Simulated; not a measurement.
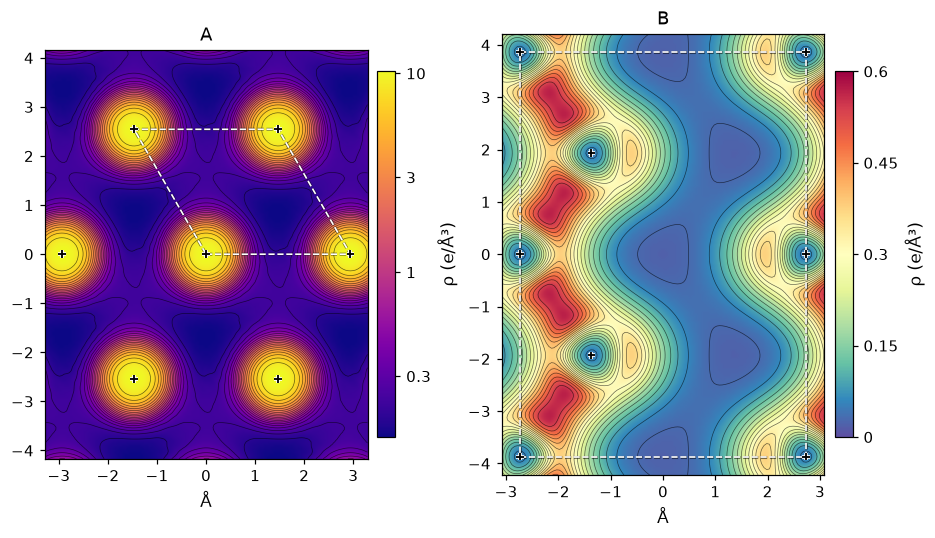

The valence charge density (pseudo) of 2 systems, each on a plane through atoms (crosses mark nuclei in the plane).

The calculation used DFT PBE, scalar-relativistic, plane waves, PAW.

System 1: Ti, the (001) plane of the conventional cell. Space group P6₃/mmc; a cell that goes back to a database of computed crystals (as listed there, or changed since), not necessarily the ambient phase; computed without spin polarisation.

```
Ti
1.0
     2.93905    0.00000    0.00000
    -1.46953    2.54529    0.00000
     0.00000    0.00000    4.64936
Ti
2
Direct
  0.33333 0.66667 0.25000
  0.66667 0.33333 0.75000
```

System 2: Si, the (101) plane of the conventional cell. Space group Fd-3m; a cell that goes back to a database of computed crystals (as listed there, or changed since), not necessarily the ambient phase.

```
CELL_PARAMETERS angstrom
5.47009 0.00000 0.00000
0.00000 5.47009 0.00000
0.00000 0.00000 5.47009
ATOMIC_POSITIONS crystal
Si 0.25000 0.25000 0.25000
Si 0.75000 0.75000 0.25000
Si 0.75000 0.25000 0.75000
Si 0.25000 0.75000 0.75000
Si 0.00000 0.00000 0.00000
Si 0.50000 0.50000 0.00000
Si 0.50000 0.00000 0.50000
Si 0.00000 0.50000 0.50000
```

Q: Which map belongs to which system?

A: Panel A is system 1, Ti: the plane holds Ti. Ti–Ti (2.94 Å): ρ at the midpoint is about 0.19 e/Å³. Panel B is system 2, Si: the plane holds Si. Si–Si (2.37 Å): ρ is about 0.56 e/Å³ halfway.

Time and hardware: of two timed runs behind this (PBE cell relaxation; inputs of 2 atoms), the shorter took 2.1 s of wall time and the longer 2.8 s, on 4 to 8 threads of Arm Neoverse N1 or Intel Xeon 6975P-C (Granite Rapids). Launch command of the longer: `dft run input.yaml --threads 8 --pin off --max-ram 20480MiB --backend cpu --events-out ev --progress --plain --runs-dir out`. The hosts were shared, and the program was a development build.
